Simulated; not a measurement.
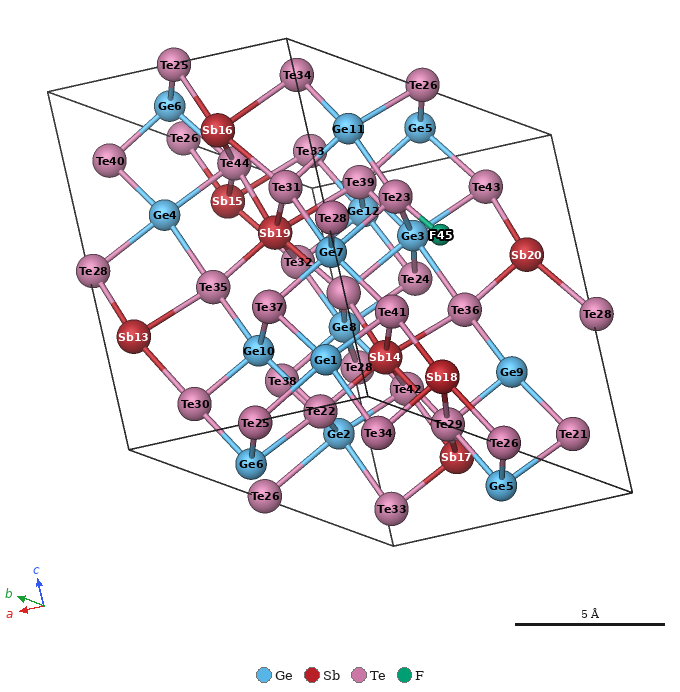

Fig. 1: The structure (ball-and-stick view of the cell of the calculation, seen at an oblique angle; atoms are numbered from 1 in the order of the input). An atom can appear more than once, as a periodic image.

# Single-point calculation, with input and output: Ge12Sb8Te24F (part 1 of 2)

Ge12Sb8Te24F (defect cell, 45 atoms in the cell), computed with DFT PBE, scalar-relativistic, plane waves, PAW, spin-polarised.

The structure derives from a Materials Project entry. Figures and captions count atoms from 1; the log counts them from 0 in places.

Input file
```yaml
crystal:
  lattice:
    - [-2.642225, 6.09615, 8.154663]
    - [-2.642225, -6.09615, 8.154663]
    - [10.918211, 0.0, 8.154663]
  atoms:
    - { symbol: Ge, position: [0.2999191033, 0.8279012587, 0.1934842332] }
    - { symbol: Ge, position: [0.7994313741, 0.3268262403, 0.1961037309], spin: 0.01 }
    - { symbol: Ge, position: [0.3209528129, 0.331875016, 0.6768636651], spin: 0.02 }
    - { symbol: Ge, position: [0.8147844982, 0.8250947568, 0.6751229468], spin: 0.02 }
    - { symbol: Ge, position: [0.2525672972, 0.2720466509, -0.0155497614] }
    - { symbol: Ge, position: [0.7461402057, 0.7726440701, -0.016445001] }
    - { symbol: Ge, position: [0.2410206761, 0.7668329749, 0.5018128153], spin: 0.02 }
    - { symbol: Ge, position: [0.7452599025, 0.2603396936, 0.5040580567] }
    - { symbol: Ge, position: [0.1757435697, 0.2017009999, 0.3093310987] }
    - { symbol: Ge, position: [0.6739430236, 0.7100488762, 0.3061369461] }
    - { symbol: Ge, position: [0.1451479871, 0.6793882, 0.8560275856], spin: 0.04 }
    - { symbol: Ge, position: [0.6541389378, 0.168489817, 0.8379659041], spin: 0.01 }
    - { symbol: Sb, position: [0.9273721328, 0.9488418465, 0.3190012528] }
    - { symbol: Sb, position: [0.4289341032, 0.4480576903, 0.322136416] }
    - { symbol: Sb, position: [0.9193813127, 0.4430168009, 0.831854248], spin: 0.01 }
    - { symbol: Sb, position: [0.4146394073, 0.9403114832, 0.820959532], spin: 0.01 }
    - { symbol: Sb, position: [0.5676867326, 0.1022061788, 0.1572219583] }
    - { symbol: Sb, position: [0.0697612957, 0.6022125359, 0.1722592955], spin: 0.03 }
    - { symbol: Sb, position: [0.5913353261, 0.6169103056, 0.6491694784] }
    - { symbol: Sb, position: [0.0908896944, 0.1182135417, 0.6469938476] }
    - { symbol: Te, position: [0.103595205, 0.0826791948, 0.1573642862] }
    - { symbol: Te, position: [0.6044998149, 0.5839086427, 0.1602901343] }
    - { symbol: Te, position: [0.1094269009, 0.5856933628, 0.6858938547], spin: 0.02 }
    - { symbol: Te, position: [0.5975005474, 0.0760211038, 0.6669681598], spin: 0.03 }
    - { symbol: Te, position: [0.4972334834, -0.0258613006, 0.0077586449], spin: 0.01 }
    - { symbol: Te, position: [0.0038279981, 0.4792319472, 0.0110113903] }
    - { symbol: Te, position: [0.5076633641, 0.4773408811, 0.5057800105] }
    - { symbol: Te, position: [0.001152311, -0.0210320827, 0.5053198056] }
    - { symbol: Te, position: [0.3403501104, 0.3445503762, 0.1491780112] }
    - { symbol: Te, position: [0.8465119157, 0.8454183907, 0.1465548838] }
    - { symbol: Te, position: [0.3206382984, 0.8114532319, 0.6833691769], spin: 0.02 }
    - { symbol: Te, position: [0.8204746835, 0.3134981802, 0.6823817616] }
    - { symbol: Te, position: [0.7543798406, 0.2274734215, 0.0062225375], spin: 0.01 }
    - { symbol: Te, position: [0.2545936523, 0.7284622085, 0.0091160947], spin: 0.01 }
    - { symbol: Te, position: [0.7593721354, 0.7491748915, 0.4860676897] }
    - { symbol: Te, position: [0.267944497, 0.2422464626, 0.4862009838] }
    - { symbol: Te, position: [0.4095209974, 0.8990002309, 0.3385490528], spin: 0.01 }
    - { symbol: Te, position: [0.912134353, 0.3950351628, 0.3428812255], spin: 0.01 }
    - { symbol: Te, position: [0.4198800568, 0.3995051621, 0.8228800677], spin: 0.01 }
    - { symbol: Te, position: [0.9123625397, 0.8999101099, 0.8217741035], spin: 0.01 }
    - { symbol: Te, position: [0.1621036466, 0.6536679617, 0.3544272353], spin: 0.02 }
    - { symbol: Te, position: [0.6588738539, 0.1502179107, 0.3480023411], spin: 0.01 }
    - { symbol: Te, position: [0.158971285, 0.1530149868, 0.8376745091] }
    - { symbol: Te, position: [0.6580443299, 0.650953254, 0.843127978] }
    - { symbol: F, position: [1.0353988066, 0.5132528934, 0.5881712903], spin: 0.05 }
magnetization:
  spin_polarized: true
basis:
  ecutwfc: 420
  fft_grid_basis: typed
kpoints:
  mp_grid: { grid: [1, 1, 1] }
hamiltonian:
  xc: pbe
  pseudopotentials: { kind: paw }
scf:
  occupations: { method: gaussian, width: 0.05 }
  n_extra_bands: 17
output:
  forces: true
  stress: false
  eigenvalues: true
  bader: false
  write_density: false
  volumetric_format: npy
  populations: true
  band_densities:
    - { e_range: [-0.25, 0.25] }
    - { e_range: [-1.2, 0.0] }
    - { e_range: [0.0, 1.2] }
    - { e_range: [-0.07, 0.07] }
  dos:
    e_range: [-30, 8]
    de: 0.02
    method: { smearing: { sigma: 0.03, scheme: gaussian } }
    projected: { site_lists: { F: [F], Ge: [Ge], Sb: [Sb], Te: [Te] } }
checkpoint:
  read: start.run
  write: ck
  compress: false
  write_wavefunctions: false
  write_every: 100000
```

Run on 8 threads of Arm Neoverse V2, 24 GiB of memory available, shared host.

Launch command:
```bash
dft run input.yaml --threads 8 --pin off --max-ram 16384MiB --backend cpu --events-out ev --progress --plain --runs-dir out
```

The program's output
```
Warning: the band count 357 (scf.n_extra_bands) hosts the net moment |M| = 0.3900 μB (N_el = 679) but caps the reachable moment at 2·n_bands − N_el = 35.0000 μB, below the 408 bands that the automatic rule leaves for it — a moment growing past the seed, or the majority channel's smearing tail, pins there with fewer empty majority states than that count leaves; raise or omit scf.n_extra_bands unless the cap is intended
Warning: checkpoint.read: spin seed differs: saved 76dfcd4bc0c4…, current a1723acbd00a…; the loaded state replaces the seed-built initial guess (but the starting_ns of a DFT+U solve that opens without the state's occupation matrices), so the run may converge into the producing seed's basin, or, where the symmetry group that follows from this deck's starting moments and starting_ns does not hold the saved magnetisation, lose that magnetisation at its first build. Where atoms have moved since the state was saved, this difference can also decide whether moments are moved with them. A self-consistent run of this deck without the state starts from its starting moments and, under a DFT+U term, its starting_ns
scf.n_extra_bands = 17 over 340 filled bands (N_el = 679.0): the run solves 357 bands
Engine: dft, aarch64-unknown-linux-gnu
Pseudopotentials: kind: paw
Pseudopotential: Ge, paw, valence charge 14, recommended cutoff 420 eV (normal), Ge.paw
Pseudopotential: Sb, paw, valence charge 15, recommended cutoff 420 eV (normal), Sb.paw
Pseudopotential: Te, paw, valence charge 16, recommended cutoff 420 eV (normal), Te.paw
Pseudopotential: F, paw, valence charge 7, recommended cutoff 420 eV (normal), F.paw
Functional definition: PBE
  parameter kappa = 0.804
  parameter beta = 0.06672455060314922
  exchange = pbe_x(kappa = kappa, mu = beta*pi^2/3)
  correlation = pbe_c(beta = beta)
Crystal: 45 atoms, lattice volume = 1348.234 Å³
Basis set: ecut = 420 eV, 26395 PW (Γ), exchange–correlation on 144×144×192 points (8 copies of the dense FFT grid, shifted against one another)
Bands: 357, of which v1, the nominal top of the filled ones, is band 340 counted from 1 (339 counted from 0)
Symmetry: 1 space group operations
Space group: P1 (ITA 1), of the structure as read, at distance tolerance 1.1e-4 Å
Magnetic group: BNS 1.1 (UNI 1), of the structure as read, at distance tolerance 1.1e-4 Å
k-points: 1
Non-local potential: Ge, projectors of the file, l = 0: 2, l = 1: 2, l = 2: 3, l = 3: 1
Non-local potential: Sb, projectors of the file, l = 0: 2, l = 1: 2, l = 2: 2, l = 3: 2
Non-local potential: Te, projectors of the file, l = 0: 2, l = 1: 2, l = 2: 2, l = 3: 2
Non-local potential: F, projectors of the file, l = 0: 2, l = 1: 2, l = 2: 1
PAW form: soft (Blöchl's): semilocal exchange-correlation on the pseudo side does not see the compensation charge
PAW one-centre angular grid: Ge, 590 points (default); XC on 64 Gauss nodes
PAW one-centre angular grid: Sb, 590 points (default); XC on 64 Gauss nodes
PAW one-centre angular grid: Te, 590 points (default); XC on 64 Gauss nodes
PAW one-centre angular grid: F, 110 points (default); XC on 64 Gauss nodes
Initial density: read from a saved state, or passed on in memory by an earlier SCF of this step, an earlier step, the calling program or the single point that the run made first
Stability of the state it starts from, as read at its close in the collinear treatment: not read negative (Ritz values of 1 − χ₀K, real part plus size of imaginary part, from 0.25 to 0.27, by its mixing steps under no symmetry); its run was given moments
Starting moments: Σ|m| = 0.39 μB on 22 of 45 sites; this step starts from the density that it was given
Initial wavefunctions: pseudopotential atomic-orbital guess
Functional: x = pbe(κ = 0.804, μ = 0.2195149727645171), c = pbe(β = 0.06672455060314922)
iter 1 solved again at ethr=1.29e-7 eV; its pass at ethr=3.10e-3 eV (dr2=8.73e-4 eV) is discarded
SCF iter   1: F=—  HF=-271742.214498 eV  |F-HF|=—  |Δ(HF+E_count)|=         —  Δρ=3.01e-7 (↑2.90e-7 ↓3.01e-7)  dr2=6.88e-9  dr2_m=1.48e-11  M=0.768 μB ∫|m|=0.887 μB  β_m=0.30  ethr=1.29e-7  ⟨swp⟩=4.0  Hψ=5016  notcnv=0
eigensolver tolerance schedule: the retry pair's looser diagonalisation over-reported the residual by 126888.96 of it (diagonalisation noise at an unbounded share of the residual, at the tolerance the schedule requests for it); recorded, not acted on — ethr = c·dr2/N_el stays at c = 1.0e-1
preconditioner: auto → Resta (q_TF=auto, 2.434 Å⁻¹)  ε∞=6.9  [insulator: Δε(μ)=0.085 eV  Ē_g=6.386 eV  σ=0.050 eV  W_gap=0.77  n_scr=320 (ndim 8)  ℏωp=15.6 eV  f_vac=0.031  D(μ)=11.05/eV (n_scr^D=34)  ε∞_Penn≈6.9]
spin=Collinear: Resta preconditioning applied to the charge; magnetization (m = ρ↑ − ρ↓) channel mixes plain (no charge-response kernel on spin).
SCF iter   2: F=—  HF=-271742.214846 eV  |F-HF|=—  |Δ(HF+E_count)|=   3.47e-4  Δρ=1.31e-7 (↑1.25e-7 ↓1.31e-7)  dr2=1.94e-9  dr2_m=1.12e-11  M=0.768 μB ∫|m|=0.887 μB  β_m=0.28  ethr=1.01e-12  ⟨swp⟩=9.0  Hψ=3962  notcnv=0
SCF iter   3: F=-271742.214846 eV  HF=-271742.214846 eV  |F-HF|=4.66e-10  |Δ(HF+E_count)|=  1.75e-10  Δρ=9.73e-8 (↑9.66e-8 ↓9.73e-8)  dr2=1.20e-9  dr2_m=8.95e-12  M=0.768 μB ∫|m|=0.887 μB  ethr=1.00e-12  ⟨swp⟩=1.0  Hψ=1437  notcnv=0
SCF 1 converged in 3 iterations: F = -271742.214846 eV  dr2 = 1.20e-9
  greatest PAW one-centre occupation: 0.998 electrons in one spin orbital (limit 2), on the Ge atom at site 2 (counted from 0), in its partial waves of l = 2
NSCF: frozen V_eff on 1 k-points
SCF converged after 3 iterations
Magnetization: 0.7680 μB (339.8840 up, 339.1160 down)
Absolute magnetization: 0.8892 μB (∫|ρ↑−ρ↓|, with the PAW one-centre terms)
Spin contamination: 0.0013 ħ² per cell (⟨S²⟩ above its minimum at these occupations)
Per-site moments (μB) at R_I (Å): [(0.004189486626045849, 1.159175014399627), (0.005867659600390903, 1.1628873630354617), (0.01508895780628196, 1.1568798638312294), (0.015385709864898352, 1.1740429456126629), (0.00046174626085832167, 1.1450325409517976), (0.0008768394569519625, 1.1424678310801615), (0.019764163726961506, 1.1404820532525697), (0.0015637312086980455, 1.1453193897192724), (-3.336382592912069e-5, 1.1681083153716227), (0.0018303448177810345, 1.1702308377738655), (0.03613352983413459, 1.1591994652555648), (0.005256171697644924, 1.165807007121725), (0.001653675159699036, 1.1818637964475778), (0.0017961488167124093, 1.185094692960702), (0.013975931516489104, 1.1935273556153378), (0.010901129726424858, 1.1847864712303344), (0.0033644726580689403, 1.1651494387049586), (0.028573523628869328, 1.181169079360451), (0.0008657419383392466, 1.1613202064527426), (-2.2948805000765257e-5, 1.160989026522208), (0.00022193327282981902, 1.159175014399627), (0.0012455305432123834, 1.1628873630354617), (0.02337088354596373, 0.8679857205367563), (0.031052570209171897, 1.1827873388506387), (0.007970742260410061, 1.1466091318807248), (0.004825632746602176, 1.1593938728496882), (0.0008988628595821616, 1.1453193897192724), (-0.0010130490102000756, 1.1404820532525697), (0.0017605850753232416, 1.1681083153716227), (-0.00036978486500287993, 1.1702308377738655), (0.022347067475382804, 1.202004535004919), (0.004531340525562792, 1.165807007121725), (0.011355674058463083, 1.1651494387049586), (0.011375181236880192, 1.1784411597422058), (0.0022526475966389518, 1.1613202064527426), (0.0009901961749896565, 1.160989026522208), (0.005769293544761284, 1.16273513452597), (0.014304990722680835, 1.1583301647640638), (0.007553286215577776, 1.1450325409517976), (0.013725199621224374, 1.1424678310801615), (0.015379893214580245, 1.1835864746737943), (0.005196831811198719, 1.1737800694987226), (0.004554426852960347, 1.1873967703004698), (0.00024511857048716614, 1.1935273556153378), (0.048266586413049276, 0.8679857205367563)]
Free energy (F): -271742.214846 eV
Harris-Foulkes:  -271742.214846 eV  (|F-HF|=4.66e-10)
Internal energy: -271742.201035 eV  (E = F + TS)
E sigma→0 (E₀):  -271742.207940 eV
Entropy (-TS):   -0.013811 eV (-0.307 meV/atom)
Fermi energy:    8.773824 eV
```

Timing: the run behind this (45 atoms in its input, 3 SCF iterations) took 30 s of wall time on 8 threads of Arm Neoverse V2. The machine was shared with other jobs. The program was a development build.
